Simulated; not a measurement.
# BiTe (Fm-3m): settings compared, part 2 of 2

Earlier steps stand in the parts before.

## (3) Band structure, BLYP

input.yaml reads:

```yaml
crystal:
  lattice:
    - [0.0, 3.235, 3.235]
    - [3.235, 0.0, 3.235]
    - [3.235, 3.235, 0.0]
  atoms:
    - { symbol: Bi, position: [0.0, 0.0, 0.0] }
    - { symbol: Te, position: [0.5, 0.5, 0.5] }
hamiltonian:
  xc: blyp
  pseudopotentials: { kind: paw }
kpoints:
  mp_grid: { grid: [7, 7, 7] }
  band_path:
    path:
      - [[0.0, 0.0, 0.0], [0.5, 0.0, 0.5], [0.5, 0.25, 0.75], [0.375, 0.375, 0.75], [0.0, 0.0, 0.0], [0.5, 0.5, 0.5], [0.625, 0.25, 0.625], [0.5, 0.25, 0.75], [0.5, 0.5, 0.5], [0.375, 0.375, 0.75]]
      - [[0.625, 0.25, 0.625], [0.5, 0.0, 0.5]]
    npoints: 14
scf:
  occupations: { method: fermi_dirac, width: 0.05 }
  n_extra_bands: 6
output:
  forces: true
  stress: true
  eigenvalues: true
  fatbands: false
```

Potentials or basis: built-in PAW.

Run with:

```console
dft run input.yaml --threads 2 --pin off --max-ram 5632MiB --backend cpu --events-out ev --progress --plain --runs-dir out
```

Run time: 2.9 s. Hardware: 2 threads of AMD EPYC 7R32 (Zen 2), shared host; peak memory 0.44 GiB.

The run converged. Its results:

```yaml
Free_energy: -19422.5092 eV
Pressure: 4.5 GPa
Band_gap_on_the_k_mesh: none (metal or under the smearing width)
```

Levels at the corners of the path, in eV from the Fermi level:
```csv
point,band 12,band 13,band 14,band 15,band 16,band 17,band 18,band 19
Γ,-8.32,-2.59,-2.59,-2.59,2.05,2.05,2.05,4.90
X,-10.10,-5.59,-4.01,-4.01,2.56,3.45,3.45,4.80
W,-11.01,-4.92,-4.92,-1.61,-0.30,3.88,3.88,5.33
K,-10.82,-5.23,-3.51,-3.44,1.90,1.93,4.08,4.23
Γ,-8.32,-2.59,-2.59,-2.59,2.05,2.05,2.05,4.90
L,-11.36,-1.93,-1.93,-1.59,-0.78,-0.65,-0.65,7.59
U,-10.82,-5.23,-3.51,-3.44,1.90,1.93,4.08,4.23
W,-11.01,-4.92,-4.92,-1.61,-0.30,3.88,3.88,5.33
L,-11.36,-1.93,-1.93,-1.59,-0.78,-0.65,-0.65,7.59
K,-10.82,-5.23,-3.51,-3.44,1.90,1.93,4.08,4.23
U,-10.82,-5.23,-3.51,-3.44,1.90,1.93,4.08,4.23
X,-10.10,-5.59,-4.01,-4.01,2.56,3.45,3.45,4.80
```

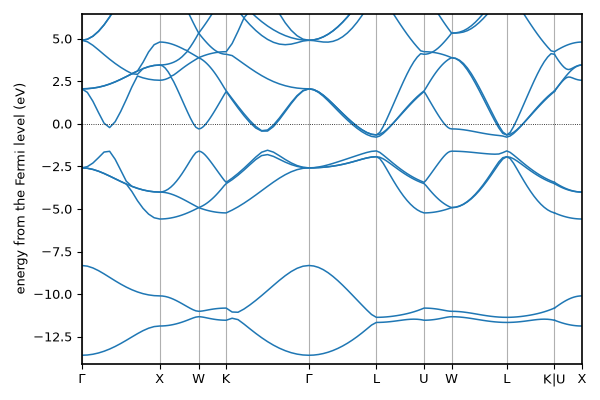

Bands along the path. Deeper bands lie below the picture.

Caveat: spin-orbit coupling is left out, which moves the levels of the heavy elements.

## (4) Band structure, r2SCAN

input.yaml, as its differences from that of step 3:

```diff
@@ -9,3 +9,3 @@
 hamiltonian:
-  xc: blyp
+  xc: r2scan
   pseudopotentials: { kind: paw }
@@ -25,2 +25,6 @@
   eigenvalues: true
-  fatbands: false
+  fatbands: true
+  write_density: true
+  write_potential: true
+  elf: true
+  volumetric_format: npy
```

Run with:

```console
dft run input.yaml --threads 2 --pin off --max-ram 5632MiB --backend cpu --events-out ev --progress --plain --runs-dir out
```

It took 8.7 s on 2 threads of AMD EPYC 7R32 (Zen 2), shared host; peak memory 0.63 GiB.

Results (log left out):

```yaml
Free_energy: -19405.9742 eV
Pressure: 0.1 GPa
Band_gap_on_the_k_mesh: none (metal or under the smearing width)
```

Levels at the corners of the path, in eV from the Fermi level:
| point | band 13 | band 14 | band 15 | band 16 | band 17 | band 18 |
| --- | --- | --- | --- | --- | --- | --- |
| Γ | -2.85 | -2.85 | -2.85 | 2.19 | 2.19 | 2.19 |
| X | -6.02 | -4.35 | -4.35 | 2.45 | 3.72 | 3.72 |
| W | -5.31 | -5.31 | -1.77 | -0.30 | 4.13 | 4.13 |
| K | -5.64 | -3.82 | -3.69 | 1.99 | 2.09 | 4.08 |
| Γ | -2.85 | -2.85 | -2.85 | 2.19 | 2.19 | 2.19 |
| L | -2.17 | -2.17 | -1.68 | -0.75 | -0.74 | -0.74 |
| U | -5.64 | -3.82 | -3.69 | 1.99 | 2.09 | 4.08 |
| W | -5.31 | -5.31 | -1.77 | -0.30 | 4.13 | 4.13 |
| L | -2.17 | -2.17 | -1.68 | -0.75 | -0.74 | -0.74 |
| K | -5.64 | -3.82 | -3.69 | 1.99 | 2.09 | 4.08 |
| U | -5.64 | -3.82 | -3.69 | 1.99 | 2.09 | 4.08 |
| X | -6.02 | -4.35 | -4.35 | 2.45 | 3.72 | 3.72 |

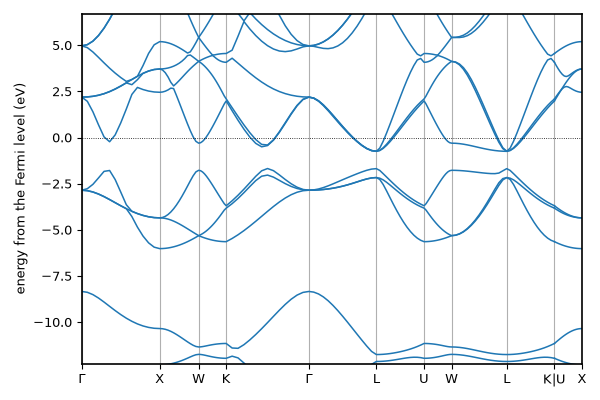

Bands along the path. Deeper bands lie below the picture.

Axes a, b and c in the maps are those of the conventional cell.

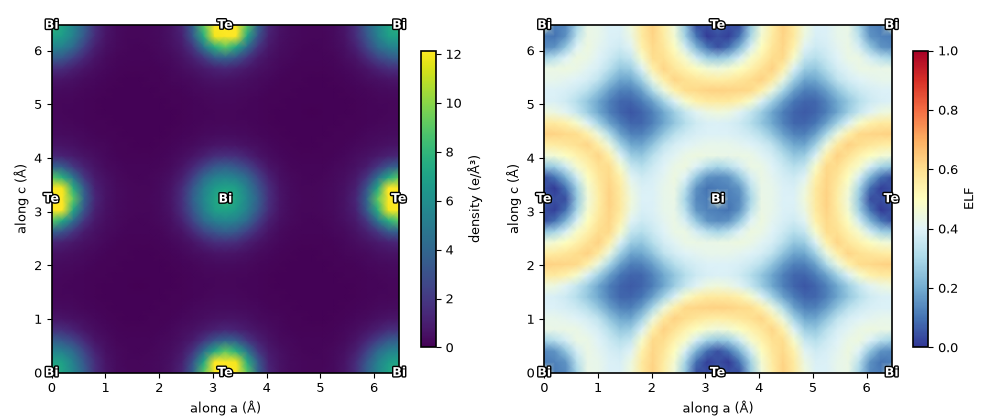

Density (left) and ELF (right) in the ac plane at y = 0.000 (fractional), which holds Bi and Te. Only atoms in the plane are labelled; the density scale stops at 12.14 e/Å³. Both are smooth PAW fields of the valence electrons: close to the nuclei they are not physical.

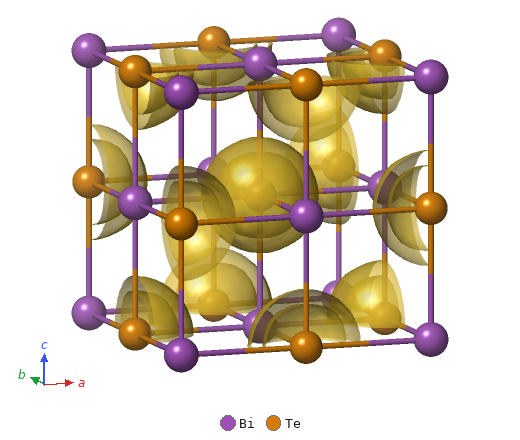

Surface of ELF = 0.57, just under the lower of the main maxima, in one cell; it is cut at the cell's faces.

Maxima of ELF: 0.63 on the Te–Bi line, 1.2 Å from Te; 0.63 beside Te, off the lines to its neighbours, 1.3 Å from Te.

Caveat: spin-orbit coupling is left out, which moves the levels of the heavy elements.

## (5) Band structure, r2SCAN, spin-orbit coupling, no magnetisation

input.yaml, as its differences from that of step 4:

```diff
@@ -10,5 +10,8 @@
   xc: r2scan
-  pseudopotentials: { kind: paw }
+  pseudopotentials: { kind: paw_fr }
+magnetization:
+  noncollinear: true
+  spin_orbit: true
 kpoints:
-  mp_grid: { grid: [7, 7, 7] }
+  mp_grid: { grid: [5, 5, 5] }
   band_path:
```

Run with:

```console
dft run input.yaml --threads 2 --pin off --max-ram 5632MiB --backend cpu --events-out ev --progress --plain --runs-dir out
```

Run time: 58 s. Hardware: 2 threads of AMD EPYC 7R32 (Zen 2), shared host; peak memory 0.94 GiB.

Results (log left out):

| Quantity | Value |
| --- | --- |
| Free energy | -19360.9444 eV |
| Pressure | 2.0 GPa |
| Band gap on the k mesh | none (metal or under the smearing width) |

Levels at the corners of the path, in eV from the Fermi level:
| point | band 26 | band 27 | band 28 | band 29 | band 30 | band 31 | band 32 | band 33 | band 34 | band 35 |
| --- | --- | --- | --- | --- | --- | --- | --- | --- | --- | --- |
| Γ | -3.62 | -2.29 | -2.29 | -2.29 | -2.29 | 0.76 | 0.76 | 3.03 | 3.03 | 3.03 |
| X | -5.94 | -4.65 | -4.65 | -3.83 | -3.83 | 2.61 | 2.61 | 2.79 | 2.79 | 4.61 |
| W | -5.38 | -5.11 | -5.11 | -1.61 | -1.61 | -0.35 | -0.35 | 4.09 | 4.09 | 4.36 |
| K | -5.57 | -4.04 | -4.04 | -3.26 | -3.26 | 1.41 | 1.41 | 2.75 | 2.75 | 4.15 |
| Γ | -3.62 | -2.29 | -2.29 | -2.29 | -2.29 | 0.76 | 0.76 | 3.03 | 3.03 | 3.03 |
| L | -2.39 | -1.97 | -1.97 | -1.75 | -1.75 | -1.40 | -1.40 | -0.11 | -0.11 | 0.03 |
| U | -5.57 | -4.04 | -4.04 | -3.26 | -3.26 | 1.41 | 1.41 | 2.75 | 2.75 | 4.15 |
| W | -5.38 | -5.11 | -5.11 | -1.61 | -1.61 | -0.35 | -0.35 | 4.09 | 4.09 | 4.36 |
| L | -2.39 | -1.97 | -1.97 | -1.75 | -1.75 | -1.40 | -1.40 | -0.11 | -0.11 | 0.03 |
| K | -5.57 | -4.04 | -4.04 | -3.26 | -3.26 | 1.41 | 1.41 | 2.75 | 2.75 | 4.15 |
| U | -5.57 | -4.04 | -4.04 | -3.26 | -3.26 | 1.41 | 1.41 | 2.75 | 2.75 | 4.15 |
| X | -5.94 | -4.65 | -4.65 | -3.83 | -3.83 | 2.61 | 2.61 | 2.79 | 2.79 | 4.61 |

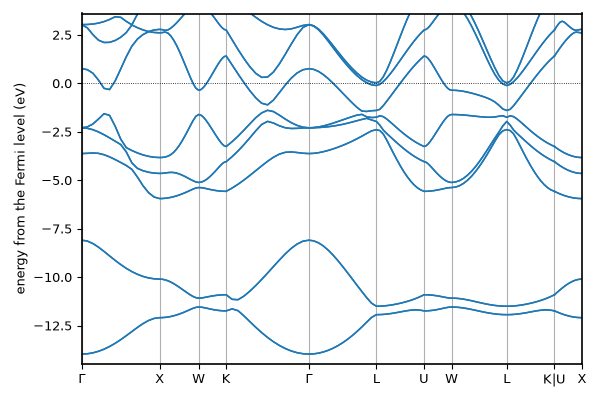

Bands along the path. Deeper bands lie below the picture.

Axes a, b and c in the maps are those of the conventional cell.

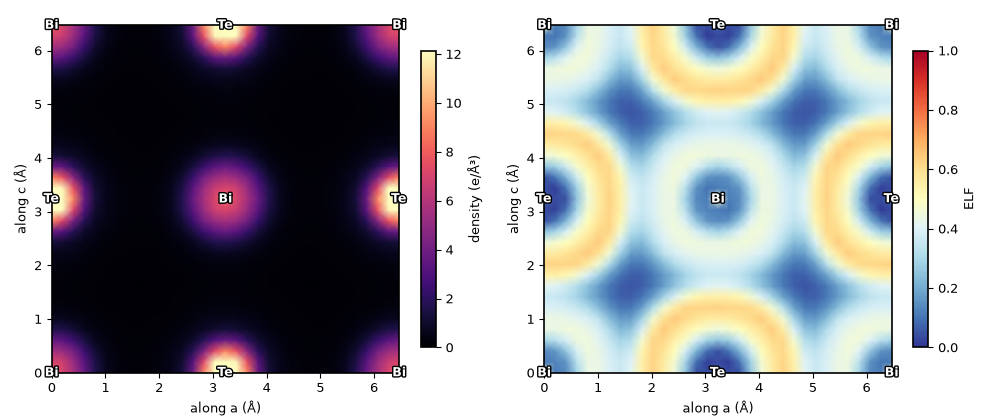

Density (left) and ELF (right) in the ac plane at y = 0.000 (fractional), which holds Bi and Te. Only atoms in the plane are labelled; the density scale stops at 12.14 e/Å³. Both are smooth PAW fields of the valence electrons: close to the nuclei they are not physical.

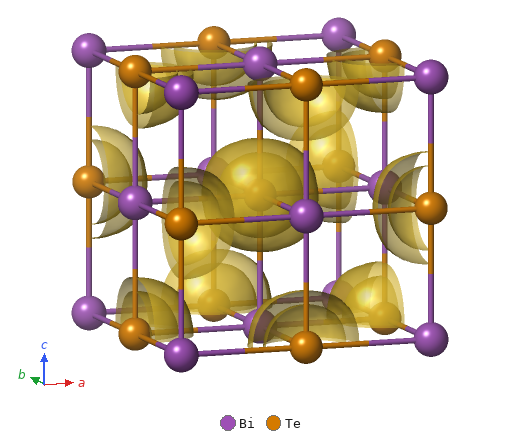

Surface of ELF = 0.57, just under the lower of the main maxima, in one cell; it is cut at the cell's faces.

ELF peaks at 0.64 beside Te, off the lines to its neighbours, 1.3 Å from Te; 0.63 on the Te–Bi line, 1.3 Å from Te.

## (6) Overview

| level | spin | k mesh | cutoff (eV) | gap on the mesh (eV) | pressure (GPa) |
| --- | --- | --- | --- | --- | --- |
| revPBE | off | 7 × 7 × 7 | 420 | none | 1.9 |
| BLYP | off | 7 × 7 × 7 | 420 | none | 4.5 |
| r2SCAN | off | 7 × 7 × 7 | 500 | none | 0.1 |
| r2SCAN | SOC, no magnetisation | 5 × 5 × 5 | 500 | none | 2.0 |

Alike in all rows: task band structure; potentials or basis built-in PAW; cell as given; smearing fermi-dirac 0.05 eV.

Every run on the cell as given and a fine mesh finds a metal. The pressure there spans 0.1 GPa (r2SCAN) to 4.5 GPa (BLYP); a positive pressure means that this level wants a larger cell, a negative one a smaller.

Caveats: spin-orbit coupling is left out, which moves the levels of the heavy elements (some runs).

Total energies depend on the potentials used, so only differences within one code and one set of settings carry meaning.
